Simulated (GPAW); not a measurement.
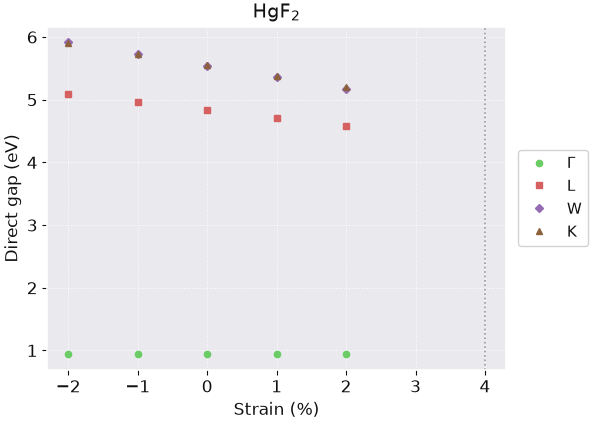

Direct gap at each named k point. One run is left out (dotted line).

System: fluorite-type HgF₂, space group Fm-3m, 3 atoms in the primitive cell; unstrained, cubic a = 5.540 Å. The cell is strained along x, y and z by the value listed. The atoms keep their fractional positions. Method: PBEsol, PAW data sets generated in the run's folder for this functional, no spin polarisation, no spin-orbit coupling, 8×8×8 k mesh, 800 eV cutoff, Fermi-Dirac smearing of 0.05 eV (GPAW).

```
strain  Γ (eV)  L (eV)  W (eV)  K (eV)  gap on the mesh (eV)
  −2 %    0.94    5.10    5.92    5.91                  0.94
  −1 %    0.95    4.97    5.73    5.73                  0.95
   0 %    0.95    4.84    5.54    5.55                  0.95
  +1 %    0.95    4.71    5.36    5.37                  0.95
  +2 %    0.95    4.58    5.18    5.20                  0.95
```

Estimate the values at +4 %.

Answer. Fits through the other points give 0.95 eV at Γ, 4.32 eV at L, 4.81 eV at W and 4.84 eV at K (straight lines). The run itself gives 0.94, 4.33, 4.83 and 4.86 eV, within 0.02 eV of the estimates.

The smallest gap over all k points computed is 0.94, 0.95, 0.95, 0.95, 0.95 and 0.87 eV in turn; it lies up to 0.07 eV under the lowest value plotted. Spin-orbit coupling is left out, which matters for Hg. LDA, GGA and most meta-GGA functionals understate gaps.

Run times: 6 timed runs behind this (PBEsol band structure; inputs of 3 atoms) needed 2 to 2.5 min of wall time each (median 2.3 min), on one thread of Intel Xeon Platinum 8259CL (Skylake/Cascade Lake). The hosts were shared with other jobs.
